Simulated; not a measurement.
**Energy of TaNi₃ along an even scaling of the cell**

System: TaNi₃ (4 atoms in the cell).
Method: Kohn-Sham DFT of a periodic cell, PBEsol, built-in PAW, spin-polarised.

The 6 runs differ only in the geometry, by an even scaling of the cell at fixed fractional positions. The structure derives from an entry of the Crystallography Open Database.

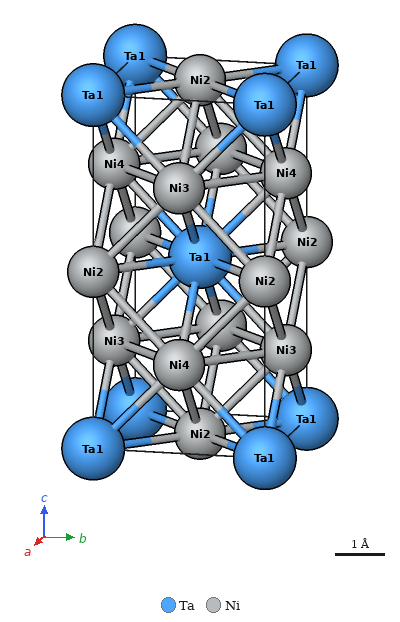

Figure 1. The structure of run 4 (ball-and-stick view of the cell 2 times as large as that of the calculation, set on its symmetry axes, seen slightly off an axis; atoms are numbered from 1 in the order of the input).

### Input of run 4
```yaml
crystal:
  lattice:
    - [-1.8255102838, 1.8255102838, 3.7521861499]
    - [1.8255102838, -1.8255102838, 3.7521861499]
    - [1.8255102838, 1.8255102838, -3.7521861499]
  atoms:
    - { symbol: Ta, position: [0.0, 0.0, 0.0] }
    - { symbol: Ni, position: [0.5, 0.5, 0.0], spin: 1.0 }
    - { symbol: Ni, position: [0.25, 0.75, 0.5], spin: 1.0 }
    - { symbol: Ni, position: [0.75, 0.25, 0.5], spin: 1.0 }
hamiltonian:
  xc: pbesol
  pseudopotentials: { kind: paw }
magnetization:
  spin_polarized: true
kpoints:
  mp_grid: { grid: [10, 10, 10] }
scf:
  occupations: { method: fermi_dirac, width: 0.05 }
output:
  forces: true
  stress: true
  eigenvalues: true
```

Command:
```bash
dft run input.yaml --threads 2 --pin off --max-ram 5632MiB --backend cpu --events-out ev --progress --plain --runs-dir out
```

Run 2 differs from it as follows:
```diff
-    - [-1.8255102838, 1.8255102838, 3.7521861499]
-    - [1.8255102838, -1.8255102838, 3.7521861499]
-    - [1.8255102838, 1.8255102838, -3.7521861499]
+    - [-1.7889902387, 1.7889902387, 3.6771222028]
+    - [1.7889902387, -1.7889902387, 3.6771222028]
+    - [1.7889902387, 1.7889902387, -3.6771222028]
```

### Results, with one run withheld

| run | volume per atom (Å³) | free energy per atom, from the lowest run given (meV) | pressure (GPa) |
| --- | --- | --- | --- |
| 1 | 11.523 | 9.07 | 8.57 |
| 2 | 11.769 | ? | ? |
| 3 | 12.014 | 0.00 | −2.23 |
| 4 | 12.504 | 20.51 | −10.84 |
| 5 | 12.749 | 39.91 | −14.45 |
| 6 | 12.994 | 64.55 | −17.68 |

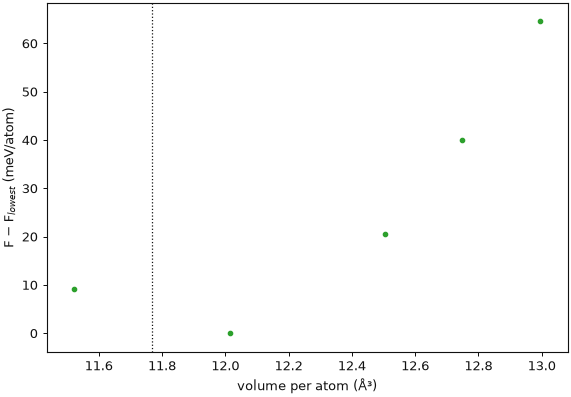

Figure 2. Free energy per atom of the runs given; the dotted line marks run 2.

Fit the runs given and predict run 2.

A cubic polynomial in V^(−2/3) (the Birch–Murnaghan form), fitted to the 5 runs given, misses them by under 0.01 meV per atom. With x = V^(−2/3) − 0.18729 Å⁻², it reads F = 10.63 − 5018.5 x + 5.4805e+05 x² + 7.6068e+05 x³ (meV per atom). At run 2 it gives 0.39 meV per atom, and the run itself gives 0.40. The slope of the fit gives a pressure −dF/dV of 2.85 GPa there, and the run prints 2.86 GPa. The fit has its minimum at 11.903 Å³ per atom, where V d²F/dV² gives 246 GPa. Cell shape and fractional positions are held, so this is the stiffness under even scaling; the relaxed bulk modulus wasn't computed.

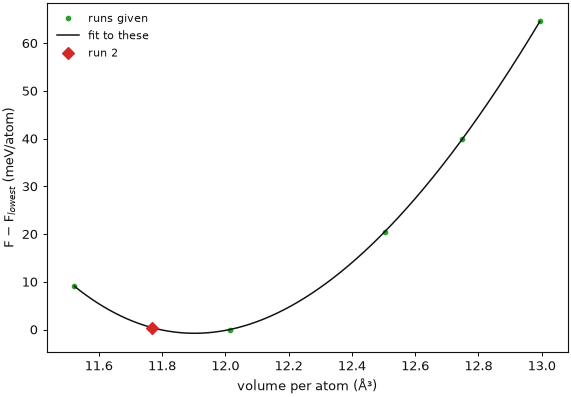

Figure 3. The fit and the withheld run.

### Output, shortened to warnings, some set-up lines, iterations and results (run 2)
```
WARN: the starting moments were not kept: the SCF closed with an absolute magnetisation of 2.8e-7 μB, where they sum to 3 μB in size (3 sites). That is at most 0.1 of that sum. Measured as dr2_m measures the in/out step, that magnetisation stands 5.8e-14 eV from none, at or under the dr2_threshold of 1.0e-7 eV: it is no larger than a step whose dr2_m would equal this threshold. The system may …
Basis set: ecut = 420 eV, 917 PW (Γ), exchange–correlation on 60×60×60 points (8 copies of the dense FFT grid, shifted against one another)
Symmetry: 16 space group operations
k-points: 102 of 1000
Initial density: superposition of atomic densities (chi_scale 0.1, normalization cell)
[...]
SCF iter   1: F=—  HF=-27221.038201 eV  |F-HF|=—  |Δ(HF+E_count)|=         —  Δρ=1.53e-1 (↑1.53e-1 ↓6.11e-2)  dr2=3.25e0  dr2_m=4.58e0  M=0.244 μB ∫|m|=0.454 μB  β_m=0.30  …
SCF iter   2: F=—  HF=-27219.667504 eV  |F-HF|=—  |Δ(HF+E_count)|=    1.37e0  Δρ=9.65e-2 (↑6.79e-2 ↓9.65e-2)  dr2=1.20e0  dr2_m=2.75e0  M=0.109 μB ∫|m|=0.275 μB  β_m=0.47  …
SCF iter   3: F=—  HF=-27221.623529 eV  |F-HF|=—  |Δ(HF+E_count)|=    1.96e0  Δρ=5.92e-2 (↑3.87e-2 ↓5.92e-2)  dr2=7.74e-1  dr2_m=9.56e-1  M=0.050 μB ∫|m|=0.170 μB  β_m=0.74  …
SCF iter   4: F=—  HF=-27223.140809 eV  |F-HF|=—  |Δ(HF+E_count)|=    1.52e0  Δρ=2.82e-2 (↑2.63e-2 ↓2.82e-2)  dr2=1.19e0  dr2_m=4.92e-4  M=-0.003 μB ∫|m|=0.024 μB  β_m=0.72  …
SCF iter   5: F=—  HF=-27222.980320 eV  |F-HF|=—  |Δ(HF+E_count)|=   1.60e-1  Δρ=1.04e-2 (↑1.04e-2 ↓8.79e-3)  dr2=9.46e-2  dr2_m=2.86e-3  M=0.001 μB ∫|m|=0.017 μB  β_m=0.59  …
SCF iter   6: F=—  HF=-27222.967831 eV  |F-HF|=—  |Δ(HF+E_count)|=   1.25e-2  Δρ=5.95e-3 (↑5.95e-3 ↓3.50e-3)  dr2=1.83e-2  dr2_m=8.81e-4  M=0.000 μB ∫|m|=0.011 μB  β_m=0.80  …
SCF iter   7: F=—  HF=-27222.973670 eV  |F-HF|=—  |Δ(HF+E_count)|=   5.84e-3  Δρ=2.98e-3 (↑6.55e-4 ↓2.98e-3)  dr2=3.30e-3  dr2_m=8.82e-4  M=-0.002 μB ∫|m|=0.003 μB  β_m=0.79  …
SCF iter   8: F=—  HF=-27222.974959 eV  |F-HF|=—  |Δ(HF+E_count)|=   1.29e-3  Δρ=5.14e-4 (↑5.14e-4 ↓2.04e-4)  dr2=1.82e-4  dr2_m=1.66e-5  M=-0.000 μB ∫|m|=0.001 μB  β_m=0.89  …
SCF iter   9: F=—  HF=-27222.974952 eV  |F-HF|=—  |Δ(HF+E_count)|=   7.34e-6  Δρ=7.70e-5 (↑6.09e-5 ↓7.70e-5)  dr2=6.92e-6  dr2_m=1.20e-7  M=-0.000 μB ∫|m|=0.000 μB  β_m=0.95  …
SCF iter  10: F=—  HF=-27222.974951 eV  |F-HF|=—  |Δ(HF+E_count)|=   2.81e-7  Δρ=2.52e-5 (↑2.02e-5 ↓2.52e-5)  dr2=6.52e-7  dr2_m=3.77e-9  M=-0.000 μB ∫|m|=0.000 μB  β_m=0.97  …
SCF iter  11: F=—  HF=-27222.974951 eV  |F-HF|=—  |Δ(HF+E_count)|=   1.11e-8  Δρ=1.43e-5 (↑1.37e-5 ↓1.43e-5)  dr2=2.87e-7  dr2_m=5.42e-11  M=-0.000 μB ∫|m|=0.000 μB  β_m=0.92 …
SCF iter  12: F=—  HF=-27222.974951 eV  |F-HF|=—  |Δ(HF+E_count)|=   3.86e-8  Δρ=1.47e-6 (↑1.47e-6 ↓1.42e-6)  dr2=2.45e-9  dr2_m=4.04e-13  M=0.000 μB ∫|m|=0.000 μB  β_m=0.96  …
SCF iter  13: F=-27222.974951 eV  HF=-27222.974951 eV  |F-HF|=2.72e-8  |Δ(HF+E_count)|=   3.26e-9  Δρ=4.40e-6 (↑4.40e-6 ↓4.37e-6)  dr2=2.83e-8  dr2_m=1.05e-13  M=0.000 μB …
SCF 1 converged in 13 iterations: F = -27222.974951 eV  dr2 = 2.83e-8
WARN: the starting moments were not kept: the SCF closed with an absolute magnetisation of 2.8e-7 μB, where they sum to 3 μB in size (3 sites). That is at most 0.1 of that sum. Measured as dr2_m measures the in/out step, that magnetisation stands 5.8e-14 eV from none, at or under the dr2_threshold …
SCF converged after 13 iterations
Magnetization: 0.0000 μB (33.5000 up, 33.5000 down)
Absolute magnetization: 0.0000 μB (∫|ρ↑−ρ↓|, with the PAW one-centre terms)
Spin contamination: 0.0000 ħ² per cell (⟨S²⟩ above its minimum at these occupations)
Per-site moments (μB) at R_I (Å): [(3.1970261521512536e-8, 1.043630881640581), (-9.3931877164182e-8, 1.043630881640581), (-3.051063081402149e-9, 1.0436308816405808), (-3.051063167236245e-9, 1.0436308816405808)]
Free energy (F): -27222.974951 eV
Harris-Foulkes:  -27222.974951 eV  (|F-HF|=2.72e-8)
Internal energy: -27222.963760 eV  (E = F + TS)
E sigma→0 (E₀):  -27222.969356 eV
Entropy (-TS):   -0.011191 eV (-2.798 meV/atom)
Fermi energy:    20.163129 eV
--- Per-component energies (eV) ---
  E_band       = -852.881249
  E_kinetic    = 1221.709601
  E_local      = -11208.323224  (includes V_loc(G=0)·N_el)
  E_nonlocal   = 1922.443034
  E_hartree    = 4714.986983
  E_xc         = -474.098351
  E_vxc        = -536.659628  (∫ρ·V_xc dr)
[...]
```

The program warns: starting moments were lost or changed. Spin–orbit coupling is left out, which matters for Ta.
